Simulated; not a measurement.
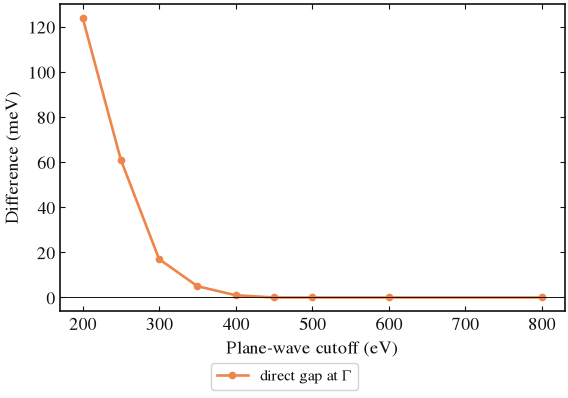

Gaps of zincblende InP, space group F-43m (No. 216), 2 atoms in the primitive cell (cubic a = 5.861 Å) as the plane-wave cutoff is raised, all else fixed. The plot shows differences from the last run. Method: PBEsol, built-in PAW, no spin polarisation, no spin-orbit coupling, 7×7×7 k mesh, Fermi-Dirac smearing of 0.05 eV.

### Which plane-wave cutoff is enough for 10 meV?

The direct gap at Γ starts +124 meV from the last run and stays within 10 meV of it from 350 eV on.

| plane-wave cutoff | direct gap at Γ (eV) |
| --- | --- |
| 200 eV | 0.739 |
| 250 eV | 0.676 |
| 300 eV | 0.632 |
| 350 eV | 0.620 |
| 400 eV | 0.616 |
| 450 eV | 0.615 |
| 500 eV | 0.615 |
| 600 eV | 0.615 |
| 800 eV | 0.615 |

Spin-orbit coupling is left out, which matters for In. The PAW data sets were made with another functional. LDA, GGA and most meta-GGA functionals understate gaps.

Cost: 9 timed runs behind this took 1.1 to 3.6 s of wall time each (median 1.9 s), on 2 threads of Intel Xeon at 2.5 GHz (Skylake/Cascade Lake). The hosts were shared, and the program was a development build.
